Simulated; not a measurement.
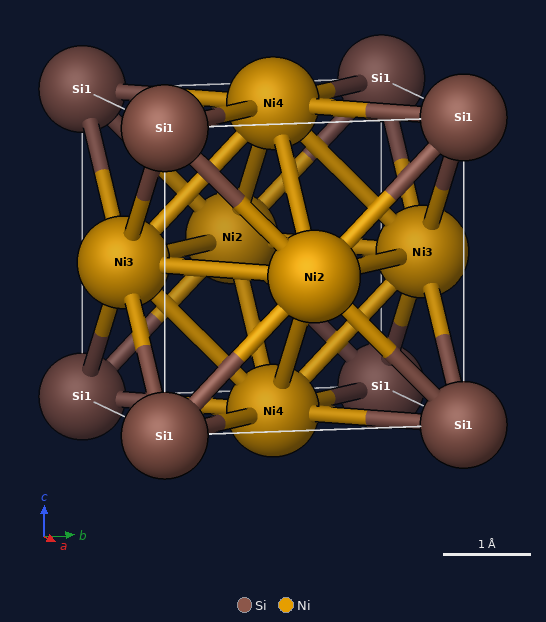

**Figure 1.** The structure (ball-and-stick view of the cell of the calculation, seen slightly off an axis; atoms are numbered from 1 in the order of the input). Near neighbours in the crystal (not all of them lie inside the picture): Si has 12 Ni at 2.53 Å; Ni has 8 Ni at 2.53 Å and 4 Si at 2.53 Å.

# Ni₃Si: single-point calculation

The run: single-point calculation of Ni₃Si (Pm-3m, 4 atoms in the cell). Method and program: DFT PBE, scalar-relativistic, plane waves, PAW, no spin polarisation.

The structure derives from an entry of the Crystallography Open Database. It belongs to a series of runs on one base structure; here: volume × 1.06. Figures and captions count atoms from 1; the log counts them from 0 in places.

What the program printed
```
Engine: dft, x86_64-unknown-linux-gnu
Pseudopotentials: kind: paw
Pseudopotential: Si, paw, valence charge 4, recommended cutoff 420 eV (normal), Si.paw
Pseudopotential: Ni, paw, valence charge 18, recommended cutoff 420 eV (normal), Ni.paw
Functional definition: PBE
  parameter kappa = 0.804
  parameter beta = 0.06672455060314922
  exchange = pbe_x(kappa = kappa, mu = beta*pi^2/3)
  correlation = pbe_c(beta = beta)
Crystal: 4 atoms, lattice volume = 45.692 Å³
Basis set: ecut = 420 eV, 895 PW (Γ), exchange–correlation on 48×48×48 points (8 copies of the dense FFT grid, shifted against one another)
Bands: 35, of which v1, the nominal top of the filled ones, is band 29 counted from 1 (28 counted from 0)
Symmetry: 48 space group operations
Space group: Pm-3m (ITA 221), of the structure as read, at distance tolerance 3.6e-5 Å
k-points: 84 of 1728
Non-local potential: Si, projectors of the file, l = 0: 2, l = 1: 2, l = 2: 2
Non-local potential: Ni, projectors of the file, l = 0: 3, l = 1: 2, l = 2: 3, l = 3: 1
PAW form: soft (Blöchl's): semilocal exchange-correlation on the pseudo side does not see the compensation charge
PAW one-centre angular grid: Si, 110 points (default); XC on 64 Gauss nodes
PAW one-centre angular grid: Ni, 590 points (default); XC on 64 Gauss nodes
Initial density: superposition of atomic densities (neutral atoms: chi_scale 0, normalization atom), corrected by the library's trained network
Initial wavefunctions: pseudopotential atomic-orbital guess
Functional: x = pbe(κ = 0.804, μ = 0.2195149727645171), c = pbe(β = 0.06672455060314922)
SCF iter   1: F=—  HF=-18156.714080 eV  |F-HF|=—  |Δ(HF+E_count)|=         —  Δρ=3.40e-3  dr2=5.69e-3  ethr=1.77e-3  ⟨swp⟩=5.2  Hψ=10422  notcnv=0
preconditioner: auto → Kerker (q_TF=auto, 2.839 Å⁻¹)  [metal: Δε(μ)=0.037 eV  Ē_g=6.945 eV  σ=0.100 eV  W_gap=0.21  n_scr=18 (ndim 8)  ℏωp=32.0 eV  f_vac=0.000  D(μ)=2.15/eV (n_scr^D=18)]
SCF iter   2: F=—  HF=-18156.714119 eV  |F-HF|=—  |Δ(HF+E_count)|=   3.93e-5  Δρ=1.77e-3  dr2=1.90e-3  ethr=9.81e-6  ⟨swp⟩=2.0  Hψ=5609  notcnv=0
SCF iter   3: F=—  HF=-18156.713789 eV  |F-HF|=—  |Δ(HF+E_count)|=   3.30e-4  Δρ=9.30e-4  dr2=4.23e-4  ethr=3.27e-6  ⟨swp⟩=2.5  Hψ=3947  notcnv=0
SCF iter   4: F=—  HF=-18156.713704 eV  |F-HF|=—  |Δ(HF+E_count)|=   8.54e-5  Δρ=2.63e-4  dr2=4.76e-5  ethr=7.30e-7  ⟨swp⟩=2.0  Hψ=3837  notcnv=0
SCF iter   5: F=—  HF=-18156.713564 eV  |F-HF|=—  |Δ(HF+E_count)|=   1.40e-4  Δρ=5.81e-5  dr2=9.76e-7  ethr=8.21e-8  ⟨swp⟩=2.0  Hψ=3775  notcnv=0
SCF iter   6: F=—  HF=-18156.713564 eV  |F-HF|=—  |Δ(HF+E_count)|=   6.02e-8  Δρ=1.70e-5  dr2=1.50e-7  ethr=1.68e-9  ⟨swp⟩=2.2  Hψ=4312  notcnv=0
SCF iter   7: F=-18156.713564 eV  HF=-18156.713564 eV  |F-HF|=5.52e-8  |Δ(HF+E_count)|=   2.43e-8  Δρ=1.19e-5  dr2=5.39e-8  ethr=1.72e-10  ⟨swp⟩=10.6  Hψ=20286  notcnv=0
SCF 1 converged in 7 iterations: F = -18156.713564 eV  dr2 = 5.39e-8
  greatest PAW one-centre occupation: 1.001 electrons in one spin orbital (limit 2), on the Ni atom at site 3 (counted from 0), in its partial waves of l = 1
```

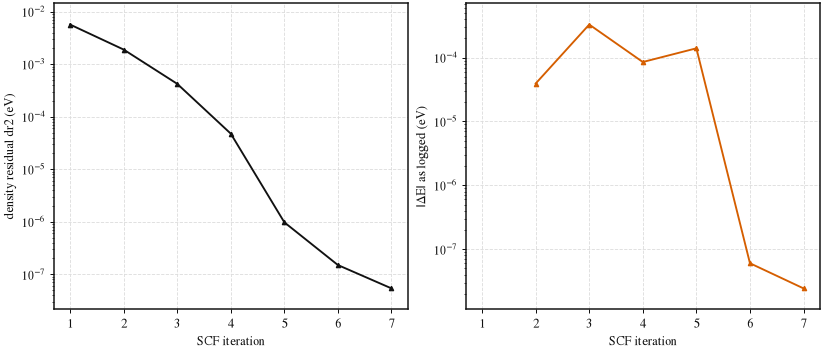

**Figure 2.** Convergence of the self-consistent field: density residual dr2 and size of the energy change against the SCF iteration. The residual falls at every step.

```
SCF converged after 7 iterations
Free energy (F): -18156.713564 eV
Harris-Foulkes:  -18156.713564 eV  (|F-HF|=5.52e-8)
Internal energy: -18156.702593 eV  (E = F + TS)
E sigma→0 (E₀):  -18156.708078 eV
Entropy (-TS):   -0.010971 eV (-2.743 meV/atom)
Fermi energy:    16.279786 eV
--- Per-component energies (eV) ---
  E_band       = -907.067435
  E_kinetic    = 890.910722
  E_local      = -11894.533983  (includes V_loc(G=0)·N_el)
  E_nonlocal   = 1933.687355
  E_hartree    = 5062.539075
  E_xc         = -310.719414
  E_vxc        = -376.439384  (∫ρ·V_xc dr)
  E_paw        = -5405.672768  (= ΣΔE_a)
  E_vpaw       = -1585.802863  (= ΣTr[D̂ρ^β])
  E_aug_tail   = 0.001494  (compensation charges beyond the density's cutoff)
  E_ewald      = -8432.915075
  E_smearing   = -0.010971  (= −TS)
  E_closure    = -0.000000  (closes the sum)
  Σ components = -18156.713564   (vs F -18156.713564, Δ=0.00e0)
--- Forces (eV/Å), atoms counted from 1 ---
  atom   1  Si    -0.00000000     0.00000000    -0.00000000
  atom   2  Ni     0.00000000     0.00000000     0.00000000
  atom   3  Ni     0.00000000    -0.00000000     0.00000000
  atom   4  Ni     0.00000000     0.00000000     0.00000000
  max |Σ_I F_I| component: 2.13e-28 eV/Å
--- Stress (GPa, compression-positive) ---
      -10.824836       0.000000       0.000000
        0.000000     -10.824836       0.000000
        0.000000       0.000000     -10.824836
  P = ⅓ Tr σ = -10.8248 GPa (-108.248 kbar)
--- Band table (eV; the first three rows and the last of 84) ---
  k-point 0: bands = ["-86.7882", "-86.7608", "-86.7608", "-47.2485", "-47.2485", "-47.2485", "-47.2058", "-47.2058", "-47.2058", "-47.0603", "-47.0603", "-47.0603", "4.7398", "11.7053", "12.5256", "12.5256", "13.0104", "13.0104", "13.0104", "14.8523", "14.8523", "14.8523", "15.4067", "15.4067", "15.4067", "15.7024", "15.7024", "16.0056", "16.3058", "16.3058", "16.3058", "20.5368", "22.3006", "22.3006", "26.3466"]
  k-point 1: bands = ["-86.7878", "-86.7613", "-86.7608", "-47.2476", "-47.2476", "-47.2472", "-47.2061", "-47.2061", "-47.2059", "-47.0618", "-47.0610", "-47.0610", "4.8173", "11.7165", "12.4050", "12.5799", "13.0016", "13.0016", "13.0323", "14.6780", "14.6780", "14.8286", "15.1545", "15.5129", "15.5129", "15.7037", "15.7147", "15.9748", "16.3059", "16.4469", "16.4469", "20.7398", "22.2907", "22.5508", "26.0991"]
  k-point 2: bands = ["-86.7866", "-86.7624", "-86.7608", "-47.2447", "-47.2447", "-47.2435", "-47.2071", "-47.2071", "-47.2061", "-47.0661", "-47.0628", "-47.0628", "5.0468", "11.5780", "12.1788", "12.7369", "12.9711", "12.9711", "13.0954", "14.4337", "14.4337", "14.7608", "14.7693", "15.5334", "15.5334", "15.6444", "15.7039", "15.8860", "16.3061", "16.8999", "16.8999", "20.9964", "22.2618", "23.3380", "25.2815"]
  k-point 83: bands = ["-86.7699", "-86.7699", "-86.7699", "-47.2701", "-47.2701", "-47.2701", "-47.1919", "-47.1623", "-47.1623", "-47.1623", "-47.0322", "-47.0322", "8.3929", "12.2730", "12.2730", "12.2730", "12.7207", "12.7207", "12.7207", "14.2430", "14.2430", "14.2430", "14.9468", "14.9468", "14.9468", "15.1373", "15.1373", "15.9046", "16.0874", "16.0874", "16.0874", "17.2508", "20.0138", "20.0138", "20.0138"]
```

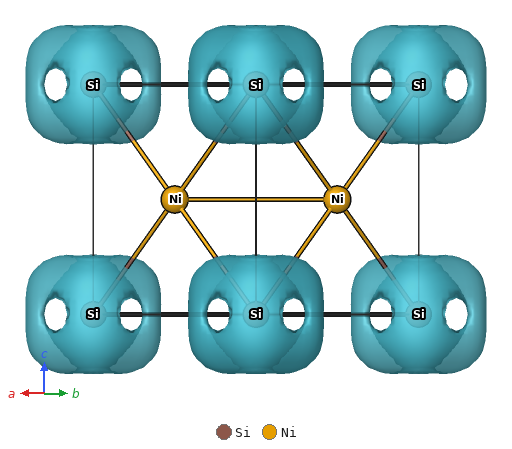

**Figure 3.** Isosurface of the ELF at 0.6 (cyan), seen along [110]. Core shells and regions of very low density are left out. Sticks mark near contacts. The outline is the cell set on symmetry axes. Profiles from the grid: Si–Ni (2.53 Å): the ELF is about 0.40 at the midpoint. Ni–Ni (2.53 Å): the ELF is about 0.25 at the midpoint; no shared electron pair. The plotted fields are those of the smooth pseudo-waves, so they aren't physical inside the PAW spheres.

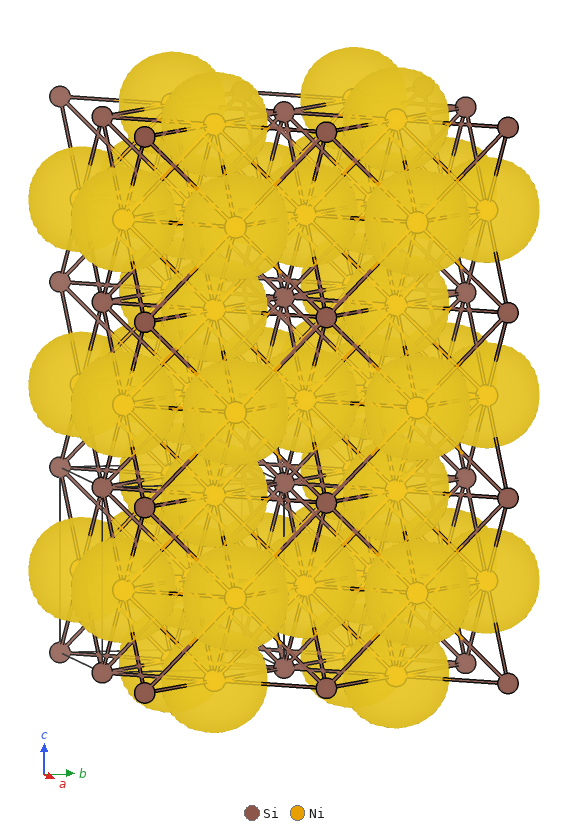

**Figure 4.** Isosurface of the valence electron density at 0.4 e/Å³ (yellow), seen slightly off an axis. Sticks mark near contacts. The outline is the cell set on symmetry axes. At this value the density breaks into separate islands; it holds about 85 % of the electrons treated as valence (semicore included). It is pinched off along the Si–Ni (2.53 Å) and Ni–Ni (2.53 Å) contacts. On the grid the lowest density along these lines, outside the cores, is 0.33 e/Å³ (Si–Ni, 2.53 Å) and 0.31 e/Å³ (Ni–Ni, 2.53 Å).

The run was set up as follows.

Input
```yaml
crystal:
  lattice:
    - [3.5750353442, 0.0, 0.0]
    - [0.0, 3.5750353442, 0.0]
    - [0.0, 0.0, 3.5750353442]
  atoms:
    - { symbol: Si, position: [0.0, 0.0, 0.0] }
    - { symbol: Ni, position: [0.0, 0.5, 0.5] }
    - { symbol: Ni, position: [0.5, 0.0, 0.5] }
    - { symbol: Ni, position: [0.5, 0.5, 0.0] }
basis:
  ecutwfc: 420
kpoints:
  mp_grid: { grid: [12, 12, 12] }
hamiltonian:
  xc: pbe
scf:
  occupations: { method: gaussian, width: 0.1 }
output:
  forces: true
  stress: true
  eigenvalues: true
  write_density: true
  write_potential: true
  elf: true
  volumetric_format: npy
```

Launched with:
```bash
dft run input.yaml --threads 1 --pin off --max-ram 2560MiB --backend cpu --events-out ev --progress --plain --runs-dir out
```

Key numbers

| quantity | value |
| --- | --- |
| outcome | converged |
| space group (tolerance 0.01 Å) | Pm-3m (221) |
| electrons treated | 58 |
| free energy | −18156.7136 eV |
| Fermi energy | 16.280 eV |
| gap on the k-point mesh | none (metallic) |
| pressure | −10.82 GPa |
| largest force (length of the vector) | under 0.001 eV/Å |
| hardware | 1 thread of Intel Xeon (Granite Rapids), 32 GiB of memory available, shared host |
| wall time | 4 s |
| peak memory | 0.45 GiB |

The run has no spin polarisation, so a magnetic state may lie lower. The cell is under a tension of 10.8 GPa at this level, so it is not at its volume of zero pressure.
